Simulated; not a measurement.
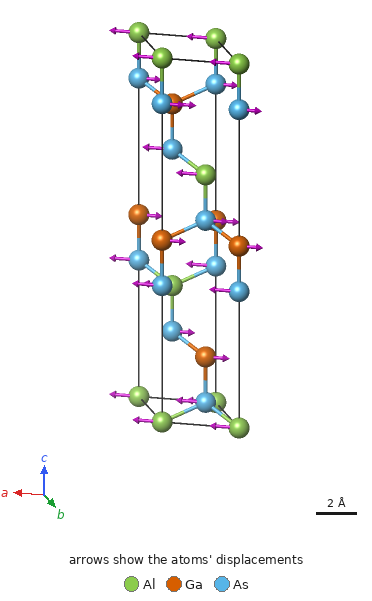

The lowest optical mode of a crystal of AlGaAs2, space group R3m (No. 160), at the zone centre. Displacements are drawn as purple arrows; their common scale and sign are arbitrary. Style: ball-and-stick. Shown: the conventional cell (3 times the calculation's cell), from a free direction. Lengths and directions refer to the drawn axes.

Method: DFT PBEsol, scalar-relativistic, plane waves, PAW. Set-up: plane-wave cutoff 420 eV; k-point mesh 12 × 12 × 12; occupations fixed; no spin polarisation.

Frequencies are those without the non-analytic (LO–TO) term.

**Is this crystal at a minimum with respect to the drawn distortion?**

Yes: this softest mode has a real frequency, and so have all others here. That speaks for this wave vector alone: the rest of the zone isn't judged here. This is the E mode (doubly degenerate; one member of the set is drawn) at 64 cm⁻¹, the lowest optical level, infrared- and Raman-active by symmetry. All motion is along a; it mainly bends the Al–As, As–Ga bonds; the kinetic energy is shared as As 64 %, Ga 21 %, Al 15 %. Its infrared intensity is 0.014 (D/Å)²/amu for the set.
